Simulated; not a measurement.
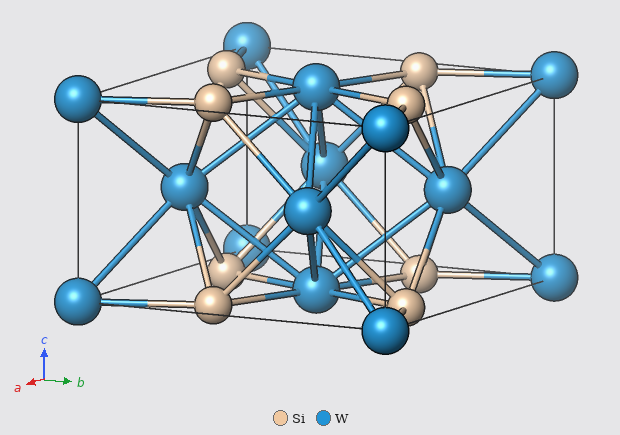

The structure above is drawn in ball-and-stick style and viewed from a general direction. The simulation cell is outlined; an atom on or near a face, edge or corner is repeated at each equivalent position.

Input deck:
```yaml
crystal:
  lattice:
    - [6.099631553, 0.0, 0.0]
    - [0.0, 6.099631553, 0.0]
    - [0.0, 0.0, 3.5773070932]
  atoms:
    - { symbol: Si, position: [0.1342329886, 0.6342329886, 0.0] }
    - { symbol: Si, position: [0.8657670114, 0.3657670114, 0.0] }
    - { symbol: Si, position: [0.6342329886, 0.8657670114, 0.0] }
    - { symbol: Si, position: [0.3657670114, 0.1342329886, 0.0] }
    - { symbol: W, position: [0.5, 0.5, 0.0] }
    - { symbol: W, position: [0.0, 0.0, 0.0] }
    - { symbol: W, position: [0.6595119696, 0.1595119696, 0.5] }
    - { symbol: W, position: [0.3404880304, 0.8404880304, 0.5] }
    - { symbol: W, position: [0.1595119696, 0.3404880304, 0.5] }
    - { symbol: W, position: [0.8404880304, 0.6595119696, 0.5] }
basis:
  ecutwfc: 420
kpoints:
  mp_grid: { grid: [6, 6, 12] }
hamiltonian:
  xc: pbe
scf:
  occupations: { method: gaussian, width: 0.15 }
output:
  forces: true
  stress: true
  eigenvalues: true
```
Run as:
```sh
dft run input.yaml --threads 2 --pin off --max-ram 5120MiB --backend cpu --events-out ev --progress --plain --runs-dir out
```

Theory: DFT PBE, scalar-relativistic, plane waves, PAW. Numerical settings: plane-wave cutoff 420 eV, k-points on a 6×6×12 grid, Gaussian smearing of 0.15 eV, no spin polarisation.

What does the calculation say: metal or gapped?

Answer. No gap: in this calculation bands cross the Fermi level.

Would the cell expand or shrink if it could?

Answer. The computed pressure is 32.9 GPa (compressed: it would expand). The stress isn't hydrostatic: its largest component is 36.9 GPa in size.

It derives from a structure listed in the Materials Project. The cell was then strained or its atoms displaced on purpose. A calculation with the program used it as input.

At this level of theory the run's own cell isn't at rest (compressed, at 33 GPa and forces up to 0.9 eV/Å), so its distances can differ from those at equilibrium, the more so the softer the solid.

Timing: the PBE single point behind this (10 atoms in its input) took 31 s of wall time on 2 threads of Intel Xeon at 2.5 GHz (Skylake/Cascade Lake), with a peak memory of 0.7 GiB. The host was shared, and the program was a development build.
